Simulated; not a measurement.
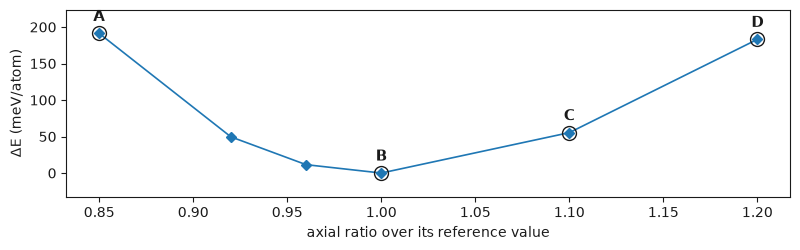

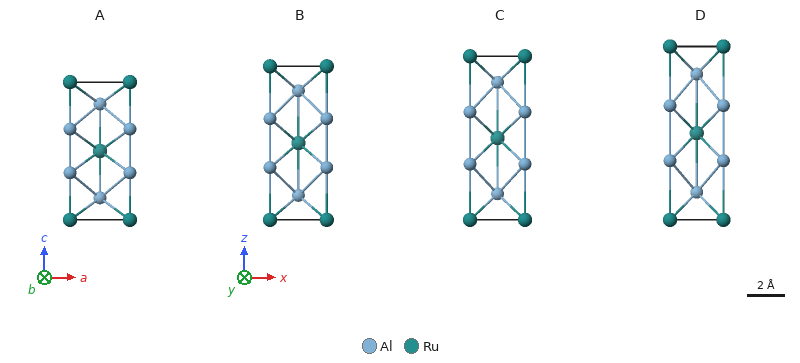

Energy scan for a crystal of Al2Ru (I4/mmm), in which the ratio of the cell's length along z to its lengths across, counted as 1 for the reference, is changed at fixed volume (a c/a path), with the atoms kept at their fractional coordinates. x, y and z are the Cartesian axes of the input. The lettered frames are marked on the plot. Style: ball-and-stick. Shown: the conventional cell (2 times the calculation's cell), repeated 1 × 1 × 1 with one cell outlined, along the b axis. Lengths and directions refer to the drawn axes.

Computed with DFT r2SCAN, scalar-relativistic, plane waves, PAW. Settings: plane-wave cutoff 500 eV; k-point mesh 24 × 24 × 24; occupations gaussian; smearing width 0.15 eV; no spin polarisation. Energies (free energies at the smearing named) are counted from the relaxed crystal.

Q: Read off the main features of the energy profile.

A: The lowest computed point lies at the relative ratio 1.00 (0.0 meV/atom). At the ends of the scan the energy is 191.2 meV/atom (0.85) and 183.1 meV/atom (1.20). The distortion keeps the space group I4/mmm. At the relative ratio 1.20 the cell of the drawing goes a 3.122 → 2.938 Å, b 3.122 → 2.938 Å, c 8.445 → 9.536 Å.

The computed points:

```csv
axial ratio over its reference value,ΔE (meV/atom)
0.85,191.2
0.92,49.6
0.96,11.5
1.00,0.0
1.10,55.3
1.20,183.1
```

Timing: 6 of the runs behind this (r2SCAN single point; inputs of 3 atoms) took 34 to 57 s of wall time each (median 47 s), on one thread of Intel Xeon 6975P-C (Granite Rapids). Launch command: `dft run input.yaml --threads 1 --pin off --max-ram 2560MiB --backend cpu --events-out ev --progress --plain --runs-dir out`. The hosts were shared, so the times are rough. The program was a development build.
